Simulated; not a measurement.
## A point defect in Si: an electron-density study

Supercell: a = 7.59 Å, b = 7.59 Å, c = 12.71 Å, α = 90.00°, β = 90.00°, γ = 120.00°.

The calculation used DFT PBE, scalar-relativistic, plane waves, PAW.

Core electrons are frozen (PAW), so the maps are meaningful between the atoms, not at the nuclei.

### 1. The defect

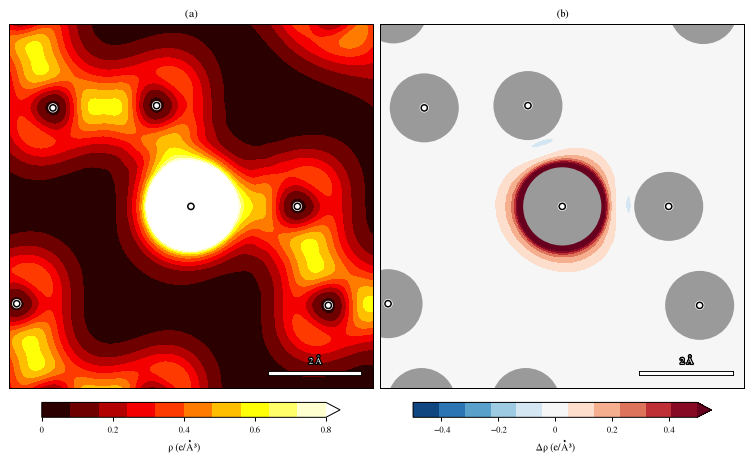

A point defect in Si, in a 32-site supercell (relaxed): (a) valence pseudo-density and (b) its difference from the perfect crystal, on a plane through the defect site (centre) and two of its neighbours; periodic copies of the defect may show near the edges. Circles mark nuclei; grey discs cover the cores in (b).

Host space group P6_3/mmc; k mesh 3×3×1, Gaussian smearing of 0.05 eV; spin-polarised. Periodic copies of the defect are only 7.6 Å apart, so its states may overlap. The defect started at one place with small seeded moments; other sites and spin states weren't tried.

Which defect is it: Au on a silicon site, interstitial Li or interstitial H?

Au on a silicon site: the site holds an atom whose density differs from that of its host twins. Counted by group (filled d shells left out), the cell holds 3 valence electrons fewer than the perfect one.

### 2. Spin

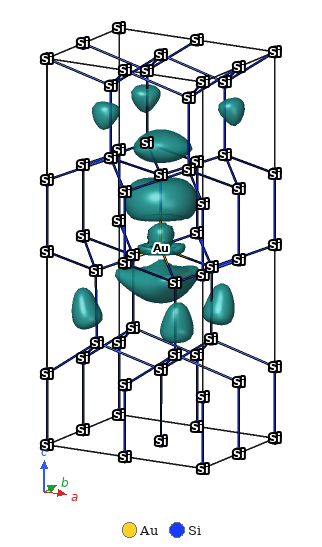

*Au on a silicon site in Si (32-site supercell, relaxed). Spin density (up less down): teal surfaces at +0.01, none at −0.01 e/Å³, in the supercell (defect at the centre) seen slightly off an axis.*

What does the spin density show?

The supercell carries 0.8 μB, not a whole number, so levels are partly filled under the smearing. The unpaired spin is partly localised: about 45 % of it stands above the even share that like atoms far from the site hold, and about 50 % lies on the five atoms within 2.5 Å of the site, out of 32. The largest shares are on the Au atom at the site (20 %) and one Si atom 2.4 Å from the site (20 %). Shares are sums over atomic cells sized by the Bader volumes, so neighbours' cells catch the tails of the central atom's orbitals, and their own moments can be near zero or opposite. The cell has no gap at its Fermi level, so the moment rests on partly filled levels; PBE's spreading of carriers and the small cell can cause this, and an isolated defect may keep a whole moment. The cell has no gap at its Fermi level, and in so small a cell a shallow state also piles up near the site, so this doesn't show a bound level.

### 3. States near the Fermi level

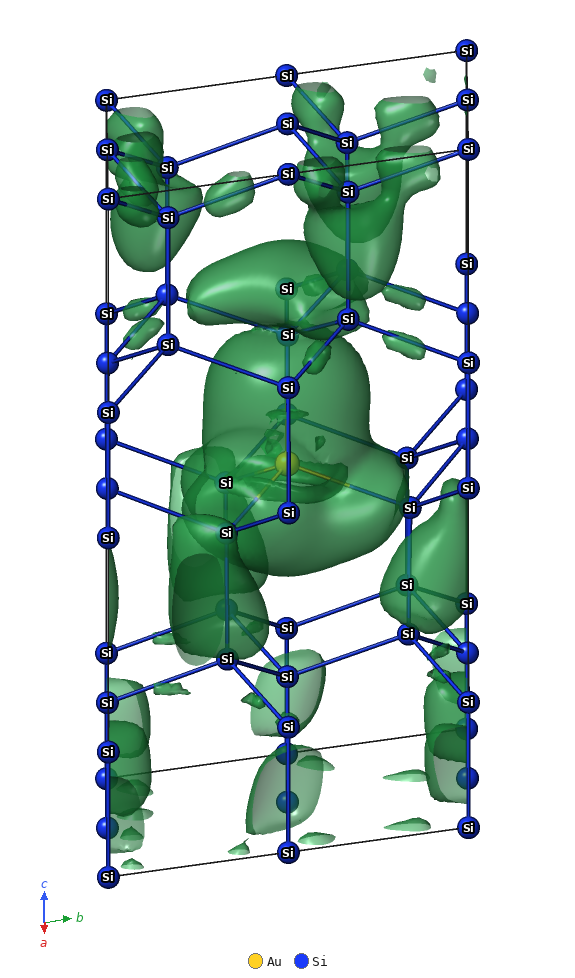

Au on a silicon site in Si (32-site supercell, relaxed). Density of the Kohn–Sham states between −0.25 and +0.25 eV from the Fermi level, scaled to one electron: green surface at 0.003 1/Å³, in the supercell (defect at the centre) seen at an oblique angle.

Is this a localised defect state, and where does it sit?

The summed density of these states is partly localised: about 35 % of it stands above the even share that like atoms far from the site hold, and about 40 % lies on the five atoms within 2.5 Å of the site, out of 32. The largest shares are on the Au atom at the site (15 %) and one Si atom 2.4 Å from the site (10 %).
Shares are sums over atomic cells sized by the Bader volumes.
The cell has no gap at its Fermi level, and in so small a cell a shallow state also piles up near the site, so this doesn't show a bound level.
Projected on a minimal set of atomic orbitals, a measure other than the cells, its character is Si 3p (85 %) and Si 3s (10 %).
The window holds 2.7 one-electron states a cell.
The perfect supercell's gap on this k mesh is 0.6 eV (semilocal functionals narrow gaps, and a coarse mesh can miss the band edges).

### 4. Changing the charge

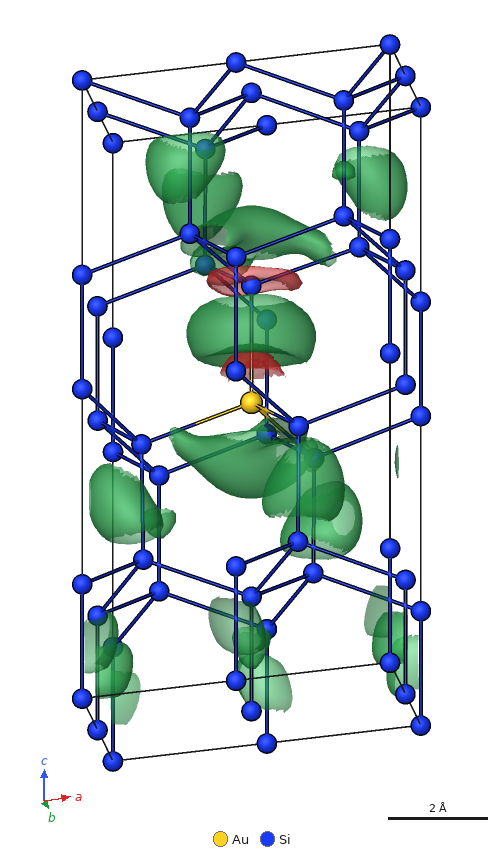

*Au on a silicon site in Si (32-site supercell, charge +1 at the neutral defect's positions). Change of density from the neutral defect, for each electron removed, positive where density is lost: green surfaces at +0.004 and red ones at −0.004 1/Å³, in the supercell (defect at the centre) seen at an oblique angle (the regions close to the nuclei are left out). Cores are masked to 0.9 Å (Au) and 0.8 Å (Si).*

Host space group P6_3/mmc; k mesh 3×3×1, Gaussian smearing of 0.05 eV; spin-polarised; the charge is compensated by a uniform background, with no correction for the cell's size. Periodic copies of the defect are only 7.6 Å apart, so its states may overlap. The defect started at one place with small seeded moments; other sites and spin states weren't tried.

Does the defect hold the charge?

The map is the change of the whole density, so it holds the host's screening as well as the carrier: about 10 % of it stands above the even share that like atoms far from the site hold, and about 20 % lies on the five atoms within 2.5 Å of the site, out of 32. The largest shares are on the Au atom at the site (under 10 %) and one Si atom 2.4 Å from the site (under 10 %). Shares are sums over atomic cells sized by the Bader volumes. The moment goes from 0.8 to 0.0 μB; a value that isn't whole means levels partly filled under the smearing. The neutral cell has no gap at its Fermi level: its highest electrons sit in a partly filled band, so moments needn't be whole; PBE's narrow gaps, its spreading of carriers and the small cell can add to this.

Run times: 91 s (neutral defect), 0.88 s (perfect supercell), 6.7 s (state densities) and 91 s (charged defect), on 4 threads of AMD EPYC 9R45 96-Core Processor (Zen 5), on a shared host.
